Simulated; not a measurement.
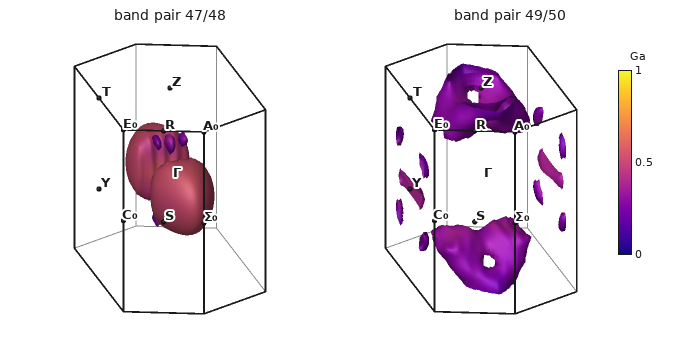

Fermi surface of LaGa in space group Cmcm, coloured by the weight of the states on Ga (Voronoi cells).

Method: DFT PBE, spin-orbit coupling, plane waves, PAW; levels and slopes on a k mesh at the converged density. Non-magnetic. With an inversion centre and no moment every band is doubly degenerate; a pair is shown and named once. k mesh for the levels: 12×12×12. Cell and positions as given, without relaxation. The cell comes from a database of computed structures, not from a measurement.

Q: How much Ga character do the sheets have, and what else?

A: Band pair 47/48: La (54 %) and Ga (46 %). Band pair 49/50: La (71 %) and Ga (29 %).

A band edge lies within 0.03 eV of the Fermi level, so pockets and density of states there aren't settled. The mesh is coarse (steps of 0.12 Å⁻¹).

The run behind this (4 atoms in its input) took 14 min (wall time) on one thread of Intel Xeon Platinum 8488C (Sapphire Rapids), with a peak memory of 1.9 GiB. The host was shared with other jobs. The program was a development build.
